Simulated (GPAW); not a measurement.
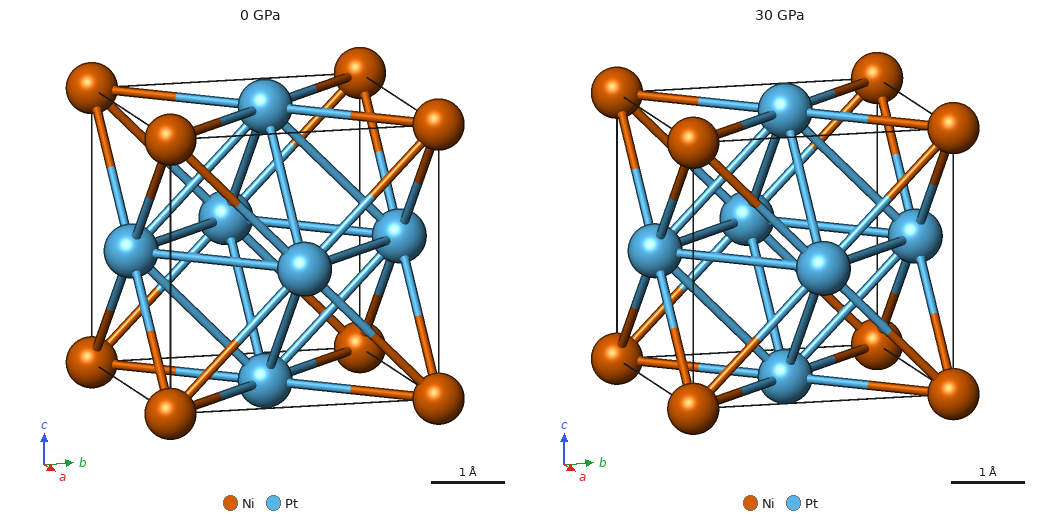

NiPt3, Cu₃Au (L1₂) type, space group Pm-3m (No. 221), relaxed (cell and atoms) under a series of hydrostatic pressures; the conventional cell is drawn at the lowest and the highest, to one scale (sticks follow a distance rule). The start was a structure listed in the Materials Project. It needn't be the stable form of this composition.

Alike in all runs: GPAW 26.7.0; functional PBEsol; potentials PAW data sets generated in the run's folder for this functional; cutoff 600 eV; k mesh 5 × 5 × 5 on the run's cell of 4 atoms; occupations fermi-dirac, width 0.05 eV; collinear spin, ferromagnetic start; no spin-orbit coupling.

| pressure (GPa) | volume (Å³/atom) | a (Å) | moment (μB/atom) |
| --- | --- | --- | --- |
| 0.1 | 14.043 | 3.830 | 0.38 |
| 2.2 | 13.931 | 3.820 | 0.36 |
| 5.0 | 13.793 | 3.807 | 0.33 |
| 9.9 | ? | ? | ? |
| 20.0 | 13.167 | 3.748 | 0.25 |
| 30.0 | 12.831 | 3.716 | 0.21 |

What equation of state do the given rows imply, and what volume does it predict for the missing row?

Answer. The fit gives V0 = 14.05 Å³/atom, B0 = 258 GPa and B0′ = 5.5, which puts the volume at 9.9 GPa at 13.57 Å³/atom. The run gave volume 13.566 Å³/atom; a 3.786 Å; moment 0.30 μB/atom.

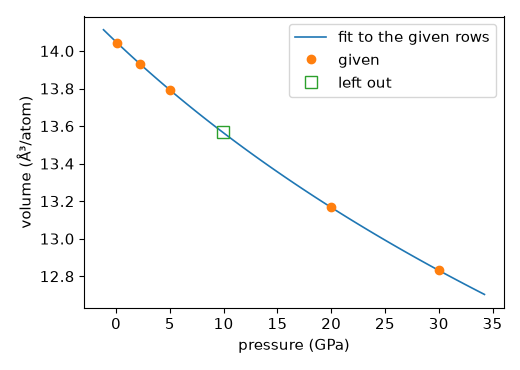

Volume against pressure, with the fit. The structure was kept in its own symmetry, so a change to another phase within this range wouldn't be seen.

Caveat: each step starts from the last one's moments, so a moment once lost doesn't come back; the stock nickel data set gives pressures a few GPa off other programs; later steps reuse the first step's grids; spin-orbit coupling is left out, which matters for Pt, if less for volumes and forces than for levels.

Run times: 6 timed runs behind this (PBEsol cell relaxation; inputs of 4 atoms) took 3.2 to 5.1 min of wall time each (median 4.3 min), on one thread of Arm Neoverse V2. The hosts were shared with other jobs.
